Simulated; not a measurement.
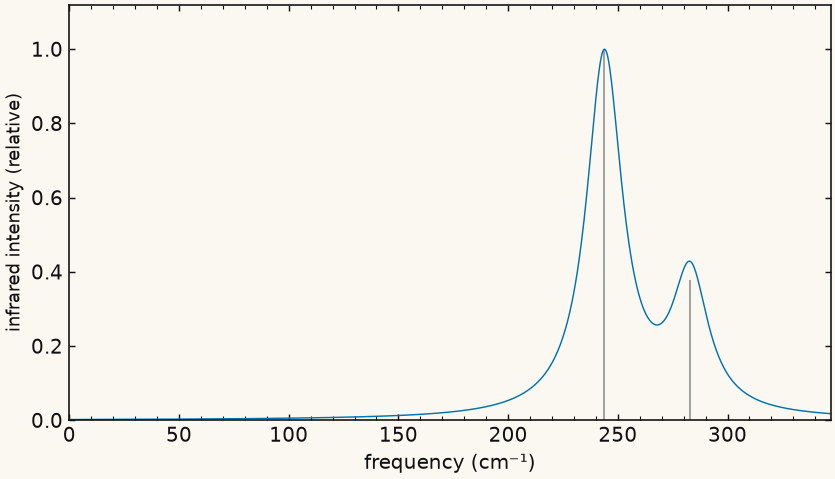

The plot gives the computed infrared spectrum of the zone-centre phonons for SrC₂, space group I4/mmm (No. 139). Lines are broadened by Lorentzians of 20 cm⁻¹ full width; the spectrum is scaled to its strongest line. These are zero-field (TO) frequencies; inactive modes don't show.

Structure:
```xyz
3
Lattice="-1.9394 1.9394 3.2880 1.9394 -1.9394 3.2880 1.9394 1.9394 -3.2880" Properties=species:S:1:pos:R:3 pbc="T T T"
Sr    0.0000    0.0000    0.0000
C     0.0000    0.0000    2.6639
C     0.0000    0.0000    3.9121
```

Calculation: infrared-active and silent optical phonons at the zone centre of an insulator with atoms at rest in the given cell, intensity summed over the level, zero macroscopic field, imaginary frequencies are negative, field response on a mesh refined by the program; PAW. Level: LDA, no spin polarisation.

```
    setting     value
wave cutoff    420 eV
     k mesh  10×10×10
occupations     fixed
   pressure     5 GPa
```

Question: Which are the strongest infrared lines?

Answer: The strongest infrared line is at 243.9 cm⁻¹, followed by 283.0 (38 % of it).

Keep in mind: gap may have closed between mesh points.

The computed values:

| frequency (cm⁻¹) | degeneracy | infrared ((D/Å)²/amu) |
| --- | --- | --- |
| 243.9 | 2 | 15.1 |
| 264.7 | 2 | 0 |
| 283.0 | 1 | 5.7 |
| 1907.3 | 1 | 0 |

The LDA phonon run behind this took 2.2 min (wall time) on one thread of Intel Xeon Platinum 8488C (Sapphire Rapids), with a peak memory of 0.94 GiB. Command: `dft run input.yaml --threads 1 --pin off --max-ram 3072MiB --backend cpu --events-out ev --progress --plain --runs-dir out`. The host was shared with other jobs. The program was a development build.
